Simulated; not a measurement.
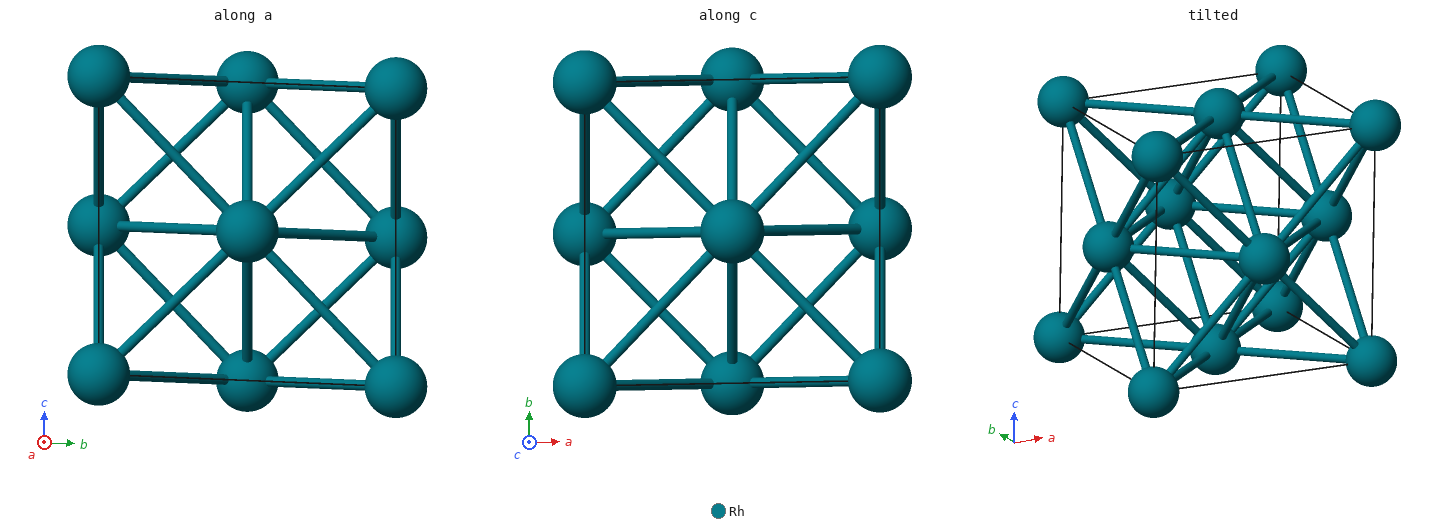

An orthographic ball-and-stick view of the structure, along the a axis, along the c axis and slightly off an axis. The frame is the drawn cell (a repeat of the simulation cell); atoms at its boundary are shown with their periodic copies.

Cell parameters: a = 3.57 Å, b = 3.68 Å, c = 3.69 Å, α = 92.35°, β = 88.05°, γ = 89.01°.

Treated as bonds: Rh–Rh up to 2.83 Å (cut-off distances).

### How many atoms count towards one cell?

4 (rhodium), counting shared atoms by their share.

### How far does the bonding extend?

The bonds build a three-dimensional framework.

### From which higher-symmetry structure does this one deviate slightly?

Strictly the space group is P-1 (No. 2, within 0.01 Å). It is a distorted form of a face-centred cubic structure, space group Fm-3m (No. 225) within 0.25 Å: face-centred cubic (Cu type).

Origin of the cell: a measured structure from the Crystallography Open Database. The cell was then strained or its atoms displaced on purpose. It went into a calculation with the program.

At this level of theory the cell isn't at rest (compressed, at 57 GPa), so its distances can differ from those at equilibrium, the more so the softer the solid.

The PBE single point behind this took 19 s (wall time) on one thread of Intel Xeon Platinum 8488C (Sapphire Rapids), with a peak memory of 0.8 GiB. The command was `dft run input.yaml --threads 1 --pin off --max-ram 2560MiB --backend cpu --events-out ev --progress --plain --runs-dir out`. The host was shared, so the time is rough. The program was a development build.
